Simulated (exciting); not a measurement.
## A series of single points on Tb

System: Tb (Fm-3m, 1 atom in the cell).
Method: Kohn-Sham DFT of a periodic cell, PBE, all-electron LAPW+lo, shipped species files, spin-polarised (exciting sodium).

The 7 runs differ only in the geometry, by an even scaling of the cell at fixed fractional positions. The structure derives from a Materials Project entry.

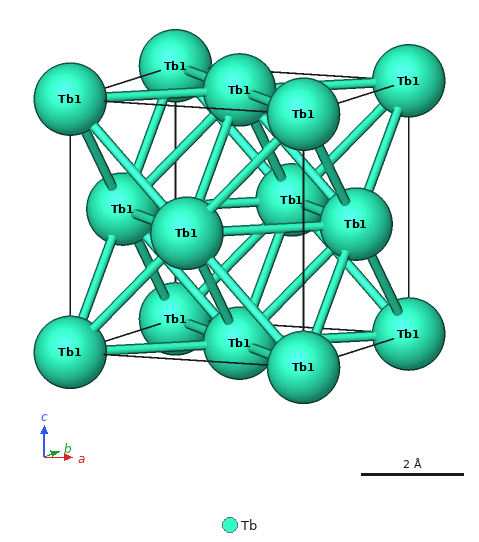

Figure 1. The structure of run 4 (ball-and-stick view of the cell 4 times as large as that of the calculation, set on its symmetry axes, seen slightly off an axis; atoms are numbered from 1 in the order of the input).

### Input of run 4
```
<input>
  <title>Tb</title>
  <structure speciespath="./" tshift="false">
    <crystal scale="1">
      <basevect>0.000000000000 4.762043864096 4.762043864096</basevect>
      <basevect>4.762043864096 0.000000000000 4.762043864096</basevect>
      <basevect>4.762043864096 4.762043864096 0.000000000000</basevect>
    </crystal>
    <species speciesfile="Tb.xml" rmt="2.3">
      <atom coord="0.000000000000 0.000000000000 0.000000000000" bfcmt="0 0 -8"/>
    </species>
  </structure>
  <groundstate do="fromscratch" ngridk="9 9 9" rgkmax="9.5" gmaxvr="14" lmaxapw="10" lmaxmat="10" lmaxvr="8" xctype="GGA_PBE" stype="Fermi Dirac" swidth="0.00183747" nempty="22" ValenceRelativity="iora*" epsengy="1e-05" epspot="1e-05" maxscl="90" tforce="true" outputlevel="normal">
    <spin reducebf="0.5"/>
  </groundstate>
  <properties>
    <chargedensityplot>
      <plot3d>
        <box grid="18 18 18">
          <origin coord="0 0 0"/>
          <point coord="1 0 0"/>
          <point coord="0 1 0"/>
          <point coord="0 0 1"/>
        </box>
      </plot3d>
    </chargedensityplot>
    <elfplot>
      <plot3d>
        <box grid="18 18 18">
          <origin coord="0 0 0"/>
          <point coord="1 0 0"/>
          <point coord="0 1 0"/>
          <point coord="0 0 1"/>
        </box>
      </plot3d>
    </elfplot>
    <exccplot>
      <plot3d>
        <box grid="18 18 18">
          <origin coord="0 0 0"/>
          <point coord="1 0 0"/>
          <point coord="0 1 0"/>
          <point coord="0 0 1"/>
        </box>
      </plot3d>
    </exccplot>
  </properties>
</input>
```

Command:
```bash
OMP_NUM_THREADS=1 exciting_smp
```

Run 3 has the same physical settings and fractional positions; its lattice vectors (Å) are:
```
   0.000000    2.503052    2.503052
   2.503052    0.000000    2.503052
   2.503052    2.503052    0.000000
```

### Results, with one run withheld

| run | volume per atom (Å³) | free energy per atom, from the lowest run given (meV) |
| --- | --- | --- |
| 1 | 30.084 | 7.53 |
| 2 | 30.724 | 2.71 |
| 3 | 31.365 | ? |
| 4 | 32.005 | 0.00 |
| 5 | 32.645 | 1.88 |
| 6 | 33.285 | 5.43 |
| 7 | 33.925 | 10.51 |

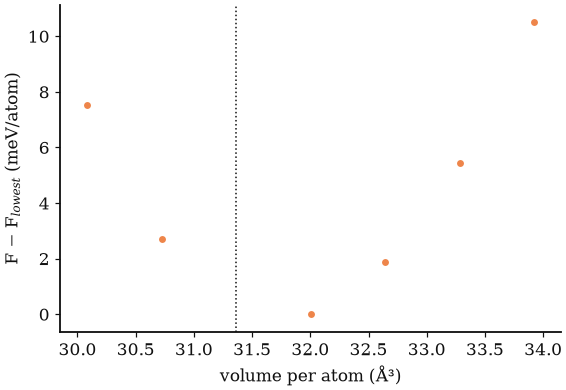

Figure 2. Free energy per atom of the runs given; the dotted line marks run 3.

Fit the runs given and predict run 3.

A cubic polynomial in V^(−2/3) (the Birch–Murnaghan form), fitted to the 6 runs given, misses them by at most 0.07 meV per atom. With x = V^(−2/3) − 0.09908 Å⁻², it reads F = 0.15222 − 770.04 x + 5.7147e+05 x² + 1.6863e+06 x³ (meV per atom). At run 3 it gives 0.26 meV per atom, and the run itself gives 0.46. The fit has its minimum at 31.741 Å³ per atom, where V d²F/dV² gives 25.7 GPa: the bulk modulus at this level, since symmetry fixes the shape and the positions.

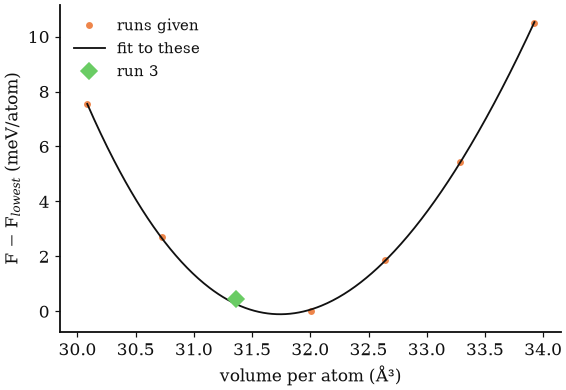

Figure 3. The fit and the withheld run.

### Some lines of the output (run 3)
```
[...]
 Absolute change in total energy   (target) :  0.389389E-04  ( 0.100000E-04)
 Total energy                               :    -11719.10753200
 DOS at Fermi energy (states/Ha/cell)       :       126.66970568
 Absolute change in total energy   (target) :  0.338031E-04  ( 0.100000E-04)
 Total energy                               :    -11719.10752958
 Fermi energy                               :         0.31510189
 DOS at Fermi energy (states/Ha/cell)       :       126.66967371
 Absolute change in total energy   (target) :  0.242540E-05  ( 0.100000E-04)
 Total energy                               :    -11719.10752233
 DOS at Fermi energy (states/Ha/cell)       :       126.66966541
 Absolute change in total energy   (target) :  0.724469E-05  ( 0.100000E-04)
 Total energy                               :    -11719.10746790
 Fermi energy                               :         0.31510191
 DOS at Fermi energy (states/Ha/cell)       :       126.66958577
```

Notes: Points of doubt noted for this run: forces with spin.

Wall-clock times: PBE equation of state (6 runs), 68 to 92 s each; PBE single point, 86 s. They ran on one thread of Intel Xeon 6975P-C (Granite Rapids). The times give a sense of scale, and aren't a controlled comparison. The hosts were shared, so the times are rough.
